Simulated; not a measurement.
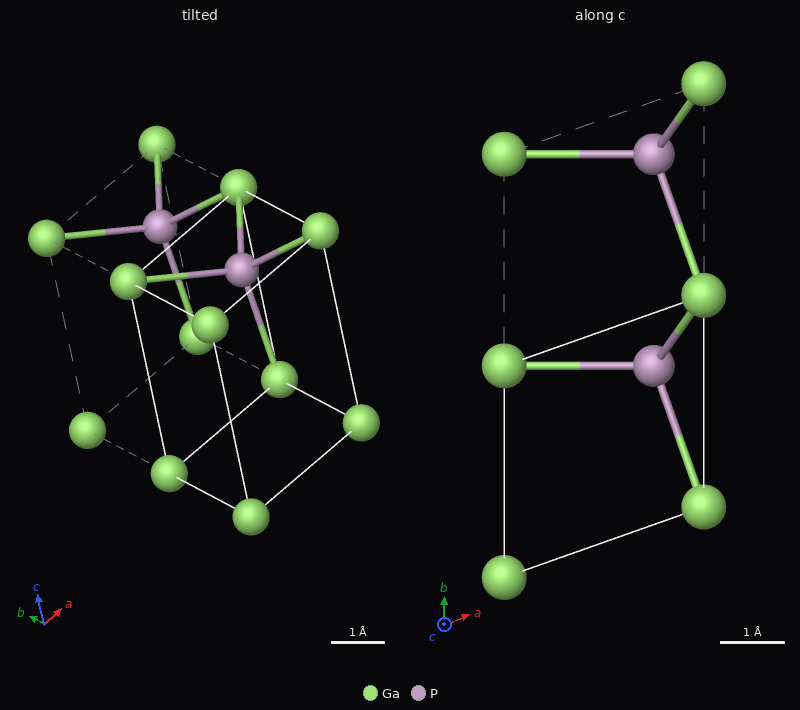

Drawn in the ball-and-stick manner and seen slightly off an axis and along the c axis. The drawing covers 1×2×1 cells, and the solid lines enclose one simulation cell.

The input file of the run:
```yaml
crystal:
  lattice:
    - [0.0, 2.72581249, 2.72581249]
    - [2.72581249, 0.0, 2.72581249]
    - [2.72581249, 2.72581249, 0.0]
  atoms:
    - { symbol: Ga, position: [0.0, 0.0, 0.0] }
    - { symbol: P, position: [0.75, 0.75, 0.75] }
basis:
  ecutwfc: 500
kpoints:
  mp_grid: { grid: [8, 8, 8] }
  band_path: { path: [VBM, CBM], npoints: 2 }
hamiltonian:
  xc: r2scan
scf:
  occupations: { method: gaussian, width: 0.02 }
output:
  forces: true
  stress: true
  eigenvalues: true
```
Run as:
```sh
dft run input.yaml --threads 8 --pin off --max-ram 20480MiB --backend cpu --events-out ev --progress --plain --runs-dir out
```

Method: DFT r2SCAN, scalar-relativistic, plane waves, PAW; cutoff 500 eV, Brillouin-zone sampling on an 8×8×8 mesh, Gaussian smearing of 0.02 eV, no spin polarisation.

### What does the calculation say: metal or gapped?

A semiconductor at this level, with a gap of 1.84 eV, indirect; the smallest direct gap is 2.36 eV.

### What is the pressure at this volume?

The computed pressure is 0.0 GPa, close to zero.

The cell started as a structure based on an entry of the Materials Project. Earlier steps of the study may have refined or changed the cell and positions. A calculation with the program used it as input.

Cost: a run of the r2SCAN single point behind this (2 atoms in its input) took 8.1 s on 8 threads of AMD EPYC (Zen 3), with a peak memory of 0.49 GiB. The host was shared with other jobs. The program was a development build.
